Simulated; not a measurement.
**A point defect in MgO2: densities and their changes**

Supercell: a = 8.36 Å, b = 8.36 Å, c = 8.36 Å, α = 109.47°, β = 109.47°, γ = 109.47°.

Computed with DFT PBE, scalar-relativistic, plane waves, PAW.

Core electrons are frozen (PAW), so the maps are meaningful between the atoms, not at the nuclei.

## 1. The defect

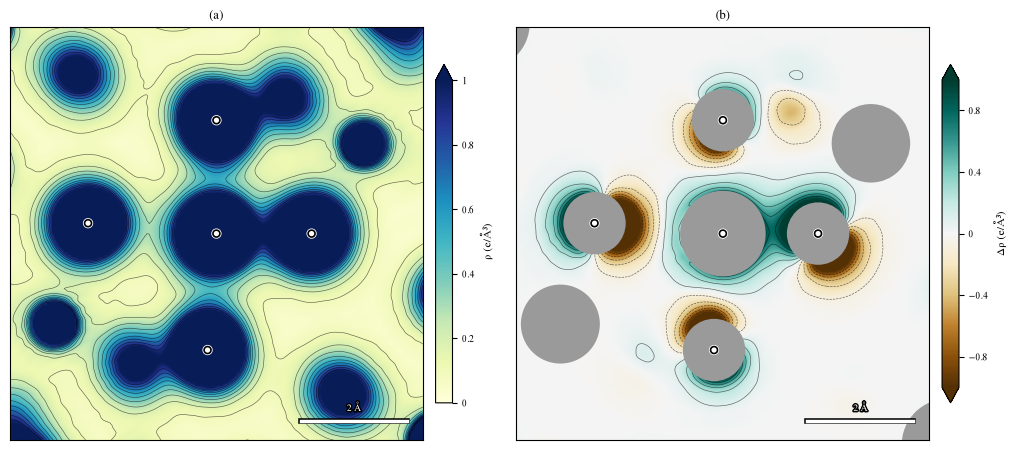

A point defect in MgO2, in a 48-site supercell (relaxed): (a) valence pseudo-density and (b) its difference from the perfect crystal, on a plane through the defect site (centre) and two of its neighbours; periodic copies of the defect may show near the edges. Circles mark nuclei; grey discs cover the cores in (b).

Host space group Pa-3; k mesh 2×2×2, Gaussian smearing of 0.05 eV; spin-polarised. The host cell comes from a database of computed structures, not from a measurement. Periodic copies of the defect are only 8.4 Å apart, so its states may overlap. The defect started at one place with small seeded moments; other sites and spin states weren't tried.

Question: Which defect is it: As on a magnesium site, a magnesium vacancy or an oxygen vacancy?

Answer: As on a magnesium site: the site holds an atom whose density differs from that of its host twins. Counted by group (filled d shells left out), the cell holds 3 valence electrons more than the perfect one.

## 2. Spin

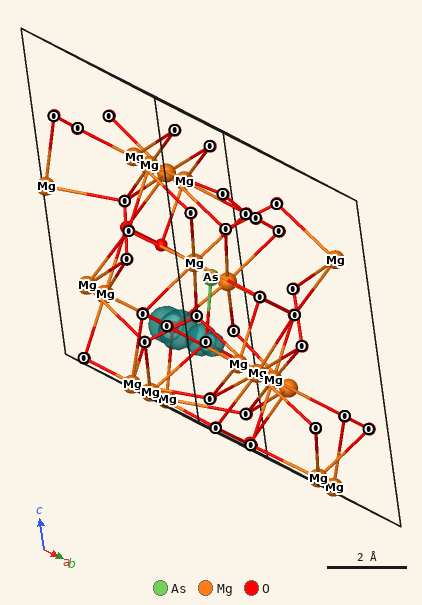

As on a magnesium site in MgO2 (48-site supercell, relaxed). Spin density (up less down): teal surfaces at +0.2, none at −0.2 e/Å³, in the supercell (defect at the centre) seen slightly off an axis.

Question: How large is the moment, and where does it sit?

Answer: The supercell carries 1.0 μB.
The unpaired spin is localised: about 90 % of it stands above the even share that like atoms far from the site hold, and about 30 % lies on the seven atoms within 2.5 Å of the site, out of 48. The largest shares are on one O atom 3.1 Å from the site (65 %) and one O atom 1.8 Å from the site (25 %).
Shares are sums over atomic cells sized by the Bader volumes.

## 3. States near the Fermi level

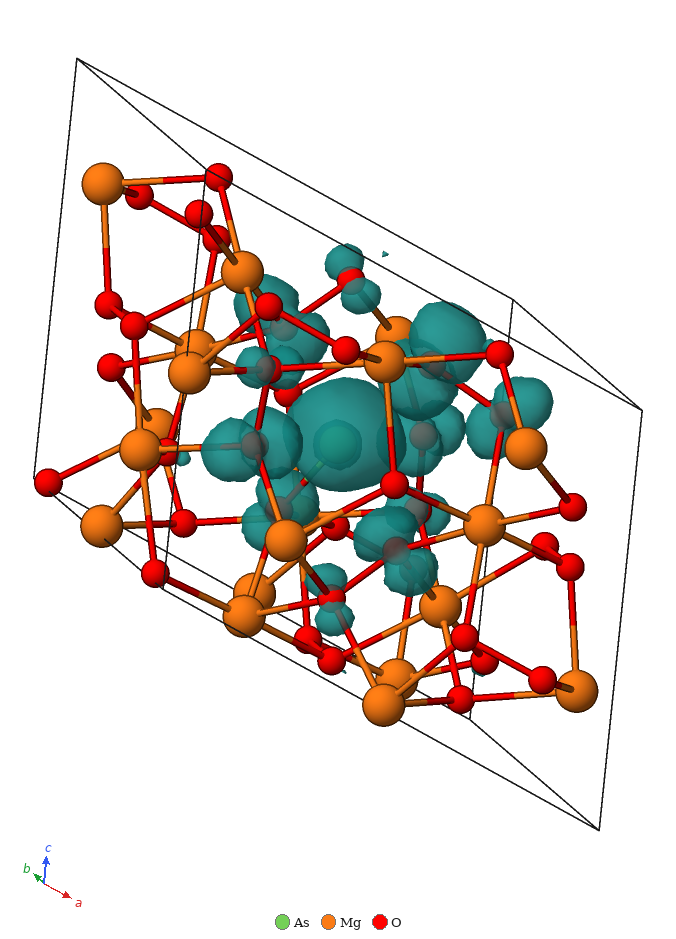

As on a magnesium site in MgO2 (48-site supercell, relaxed). Density of the Kohn–Sham states between −0.46 and −0.23 eV from the Fermi level (set midway between the highest filled and lowest empty level), scaled to one electron: teal surface at 0.015 1/Å³, in the supercell (defect at the centre) seen slightly off an axis.

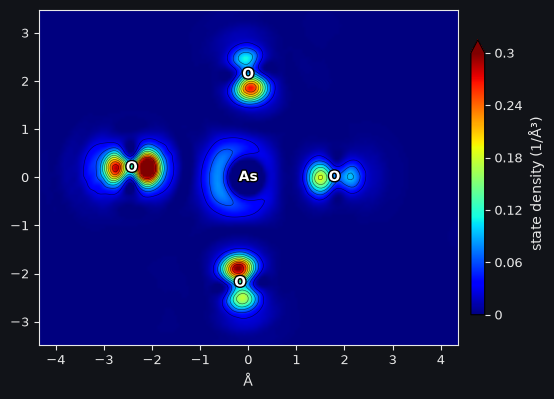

The same field as a map on a plane through the defect site (centre) and two of its neighbours; periodic copies of the defect may show near the edges.

Question: Is this a localised defect state, and where does it sit?

Answer: The summed density of these states is localised: about 85 % of it stands above the even share that like atoms far from the site hold, and about 75 % lies on the seven atoms within 2.5 Å of the site, out of 48. The largest shares are on one O atom 2.4 Å from the site (20 %), the As atom at the site (15 %), two O atoms 2.2 Å from the site (20 % together) and two O atoms 2.1 Å from the site (15 % together).
Shares are sums over atomic cells sized by the Bader volumes.
Projected on a minimal set of atomic orbitals, a measure other than the cells, its character is O 2p (80 %) and As 4s (15 %).
The window holds 2 spin-orbitals, filled.
The perfect supercell's gap on this k mesh is 4.0 eV (semilocal functionals narrow gaps, and a coarse mesh can miss the band edges).

## 4. Another window

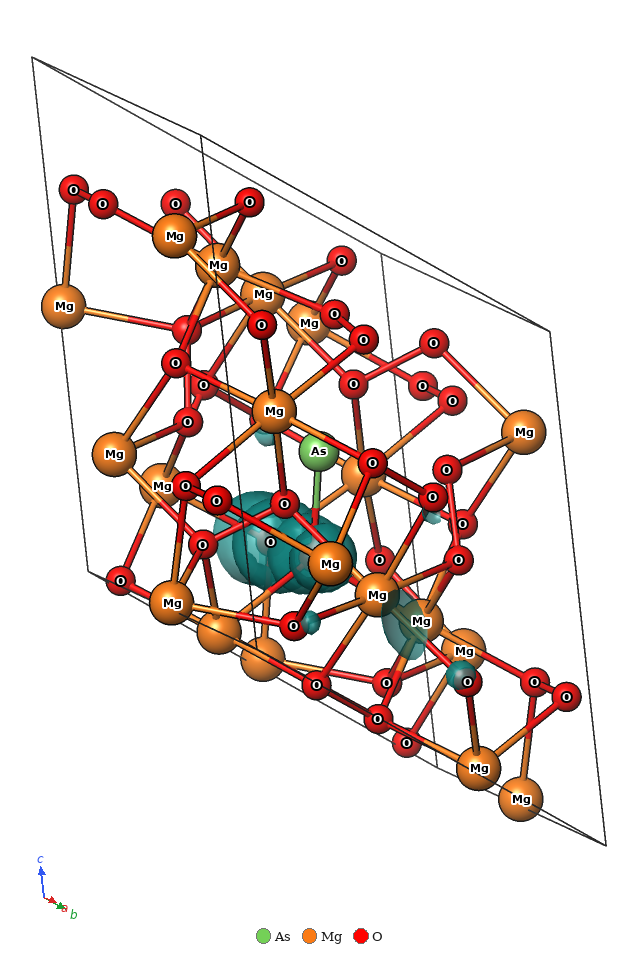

As on a magnesium site in MgO2 (48-site supercell, relaxed). Density of the Kohn–Sham states between +0.23 and +0.32 eV from the Fermi level (set midway between the highest filled and lowest empty level), scaled to one electron: teal surface at 0.04 1/Å³, in the supercell (defect at the centre) seen slightly off an axis.

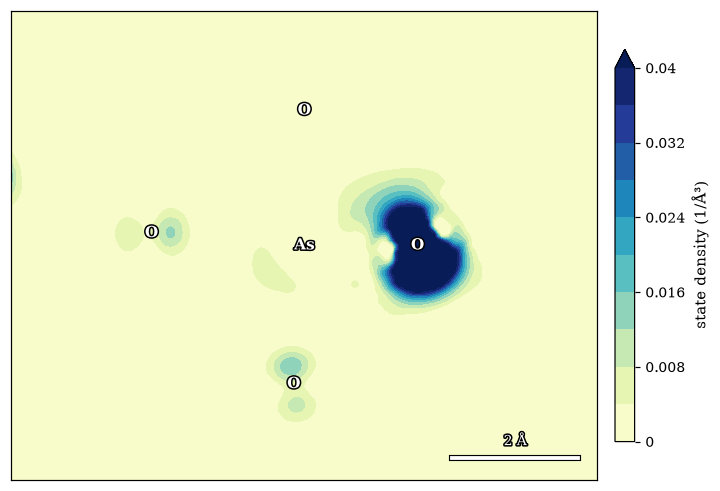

Also shown: a map on a plane through the defect site (centre) and two of its neighbours; periodic copies of the defect may show near the edges.

Question: Describe this state.

Answer: The state is localised: about 80 % of it stands above the even share that like atoms far from the site hold, and about 30 % lies on the seven atoms within 2.5 Å of the site, out of 48. The largest shares are on one O atom 3.1 Å from the site (60 %) and one O atom 1.8 Å from the site (25 %).
Shares are sums over atomic cells sized by the Bader volumes.
Projected on a minimal set of atomic orbitals, a measure other than the cells, its character is O 2p (95 %).
The window holds 1 spin-orbital, empty, all of one spin.
The perfect supercell's gap on this k mesh is 4.0 eV (semilocal functionals narrow gaps, and a coarse mesh can miss the band edges).

## 5. Changing the charge

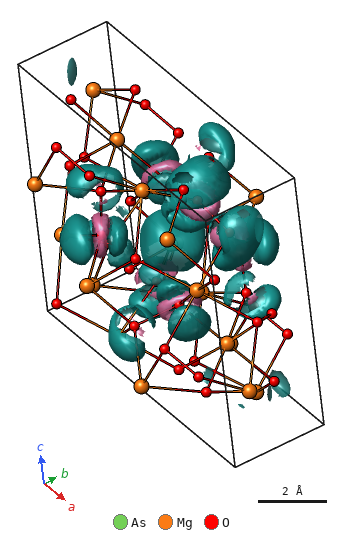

As on a magnesium site in MgO2 (48-site supercell, charge +1 at the neutral defect's positions). Change of density from the neutral defect, for each electron removed, positive where density is lost: teal surfaces at +0.008 and pink ones at −0.008 1/Å³, in the supercell (defect at the centre) seen slightly off an axis (the regions close to the nuclei are left out). Cores are masked to 0.8 Å (As), 0.9 Å (Mg) and 0.6 Å (O).

Host space group Pa-3; k mesh 2×2×2, Gaussian smearing of 0.05 eV; spin-polarised; the charge is compensated by a uniform background, with no correction for the cell's size. The host cell comes from a database of computed structures, not from a measurement. Periodic copies of the defect are only 8.4 Å apart, so its states may overlap. The defect started at one place with small seeded moments; other sites and spin states weren't tried.

Question: Does the defect hold the charge?

Answer: The map is the change of the whole density, so it holds the host's screening as well as the carrier: about 45 % of it stands above the even share that like atoms far from the site hold, and about 40 % lies on the seven atoms within 2.5 Å of the site, out of 48. The largest shares are on one O atom 2.4 Å from the site (10 %), the As atom at the site (under 10 %), one O atom 3.1 Å from the site (under 10 %) and two O atoms 2.2 Å from the site (10 % together).
Shares are sums over atomic cells sized by the Bader volumes.
The moment goes from 1.0 to 2.0 μB.
The moment changes by about one μB, so the electron removed is of one spin; this alone doesn't say whether it belongs to the defect or to a host band.

Time and hardware: 5 timed runs behind this (inputs of 48 atoms) took 7.7 s to 9.1 min of wall time each (median 4.7 min), on 4 threads of Arm Neoverse N1. Launch command: `dft run input.yaml --threads 4 --pin off --max-ram 10240MiB --backend cpu --events-out ev --progress --plain --runs-dir out`. The machines were shared, so the times are rough. The program was a development build.
